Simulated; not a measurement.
WO3, space group P4/nmm:1 (No. 129), a = 5.315 Å, b = 5.315 Å, c = 3.933 Å, α = 90.00°, β = 90.00°, γ = 90.00°

| site | Wyckoff | x | y | z |
| --- | --- | --- | --- | --- |
| W | 2c | 0.5000 | 0.0000 | 0.9356 |
| O1 | 4d | 0.2500 | 0.7500 | 0.0000 |
| O2 | 2c | 0.5000 | 0.0000 | 0.4894 |

Source: the end point of a relaxation with DFT PBEsol, scalar-relativistic, plane waves, PAW.

> Describe the coordination of W.

WO6: a slightly distorted octahedron (coordination number 6, S = 0.28; next best trigonal prism, S = 17.0). Bonds: 1 × W–O 1.75 Å, 4 × W–O 1.90 Å and 1 × W–O 2.18 Å. The next neighbour, not counted, lies at 3.79 Å.

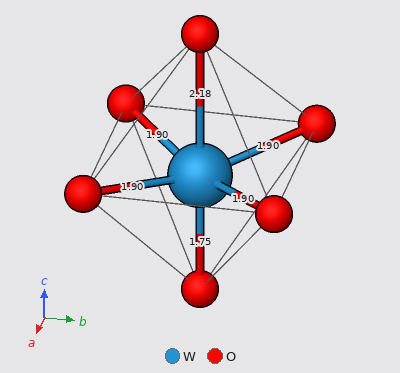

The polyhedron about W. The shape measure S (0 to 100) is the computed least-squares distance from an ideal polyhedron; S = 0 means ideal.

Timing: a run of the PBEsol cell relaxation behind this (8 atoms in its input) took 76 s (wall time) on 2 threads of Arm Neoverse V1, with a peak memory of 0.57 GiB. The host was shared, and the program was a development build.
